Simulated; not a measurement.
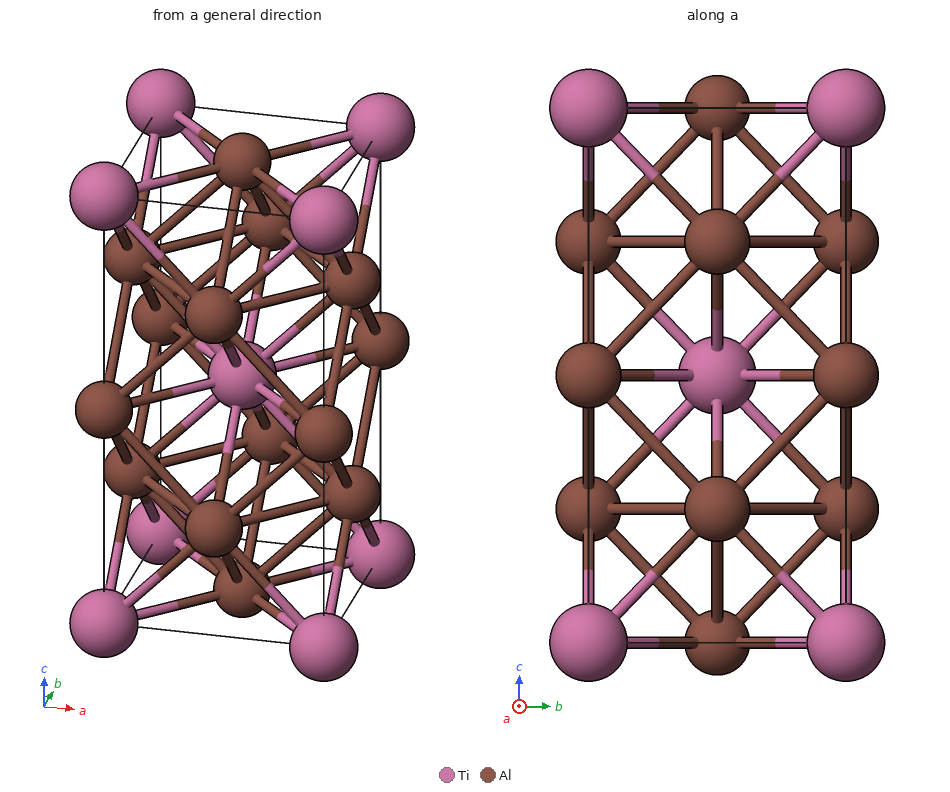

An orthographic ball-and-stick view of the structure, from a general direction and along the a axis. The frame is the conventional unit cell; atoms at its boundary are shown with their periodic copies.

Size of the cell: a = 4.153 Å, b = 4.153 Å, c = 8.623 Å, α = 90.00°, β = 90.00°, γ = 90.00°.

A stick is drawn for Al–Al up to 2.99 Å, Al–Ti up to 3.35 Å (cut-off distances).

> What is the formula unit?

TiAl$_{3}$. The cell holds 2 Ti, 6 Al, counting shared atoms by their share.

> Lattice type?

Body-centred tetragonal.

> Name the space group.

I4/mmm (No. 139), with Ti on 2a, Al on 2b and Al on 4d.

The initial geometry was a structure listed in the Materials Project. The cell was then strained or its atoms displaced on purpose. It was run through an electronic-structure code as a DFT input.

At this level of theory the run's own cell isn't at rest (stretched, at -12 GPa), so its distances can differ from those at equilibrium, the more so the softer the solid.

Run time: the PBE single point behind this (4 atoms in its input) took 21 s of wall time on 2 threads of Arm Neoverse V1, with a peak memory of 0.7 GiB. The host was shared with other jobs. The program was a development build.
